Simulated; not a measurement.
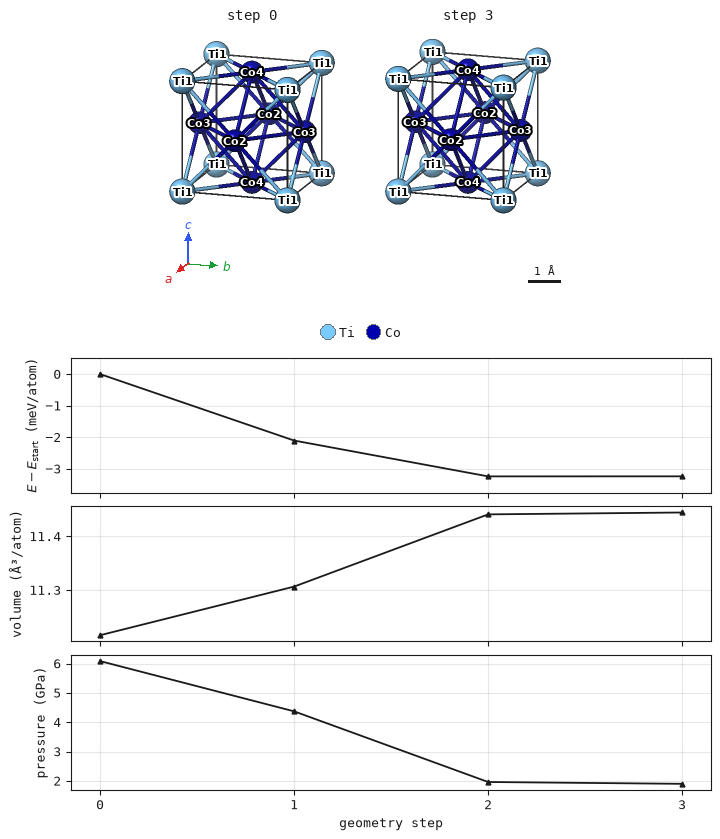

First and last geometry of a relaxation of crystalline TiCo3 (set up in P4/mmm), with the history of the run. The picture is a ball-and-stick view of the cell of the calculation, seen slightly off an axis.

Case: biaxial strain in the a-b plane of -2.0 %; c and atoms relaxed.

All numbers below come from DFT r2SCAN, scalar-relativistic, plane waves, PAW. Set-up: plane-wave cutoff 500 eV; k-point mesh 14 × 14 × 14; occupations gaussian; smearing width 0.1 eV; collinear spin; cell relaxed at fixed a, b, gamma; force threshold 0.008 eV/Å; at most 40 steps.

Q: Read the history and describe the run.

A: The run was cut off at its time limit before it had confirmed the relaxation, so the last structure need not be the relaxed one. No atom moves by more than 0.005 Å relative to the cell. Cell: a = b unchanged at 3.515 Å, c 3.630 → 3.704 Å (+2.0 %). Volume +2.0 %. Some distances before and after: Ti1–Co2 2.527 → 2.553 Å, Co2–Co4 2.527 → 2.553 Å. The space group stays P4/mmm (No. 123). After 3 geometry steps the energy has fallen by 3.2 meV per atom. All forces vanish by symmetry, so only the cell relaxes. The pressure goes from 6.08 to 1.90 GPa. The run took 6.3 min on 1 thread of AMD EPYC 9R45 96-Core Processor (Zen 5) (shared host), peak memory 1.3 GiB.
